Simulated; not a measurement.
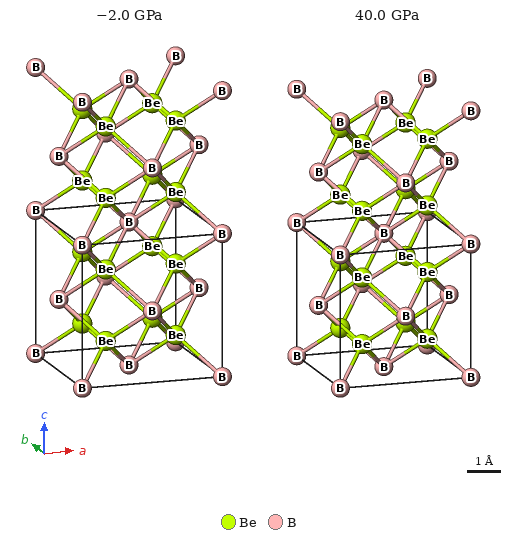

Solid Be₂B (set up in Fm-3m), relaxed (cell and atoms) at several target pressures. The picture shows the first and the last member. The picture is a ball-and-stick view of the conventional cell (4 times the calculation's cell), repeated 1 × 1 × 2 with one cell outlined, seen slightly off an axis. Lengths and directions refer to the drawn axes.

Computed with an electronic-structure code: DFT PBE, scalar-relativistic, plane waves, PAW. Settings: plane-wave cutoff 420 eV; k-point mesh 16 × 16 × 16; occupations gaussian; smearing width 0.1 eV; no spin polarisation; cell and atoms relaxed; force threshold 0.008 eV/Å.

```csv
pressure (GPa),volume (Å³/atom),a (Å)
−2.0,8.061,4.590
0.0,7.949,4.569
2.0,7.842,4.549
5.0,7.693,4.519
10.0,7.471,4.476
20.0,?,?
40.0,6.529,4.279
```

Question: Fill in the missing row.

Answer: Murnaghan's form V = V₀(1 + B′P/B₀)^(−1/B′), with V₀ = 7.949 Å³ from the row at zero pressure, fits the other rows with B₀ = 145 GPa and B′ = 3.23 (largest miss 0.003 Å³). At 20.0 GPa it gives 7.949 × (1 + 3.23 × 20.0/145)^(−1/3.23) = 7.092 Å³ per atom. The calculation gives 7.098 Å³/atom (a = 4.400 Å). The estimate is 0.006 Å³/atom too low. From the first member to the last: B–Be 1.988 → 1.853 Å.

The whole series:

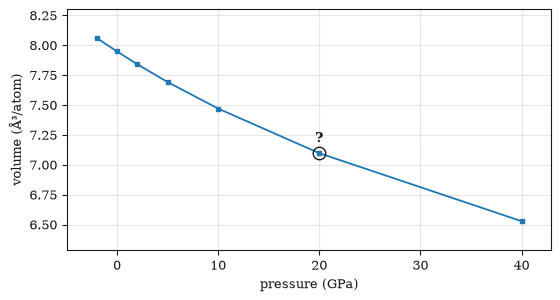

Timing: 7 of the runs behind this (inputs of 3 atoms) took 2 to 12 s of wall time each (median 3.4 s), on 1 to 2 threads of Intel Xeon at 2.5 GHz (Skylake/Cascade Lake), where recorded. For example: PBE cell relaxation, 12 s on 2 threads. Some hosts were shared, so the times are rough. The program was a development build.
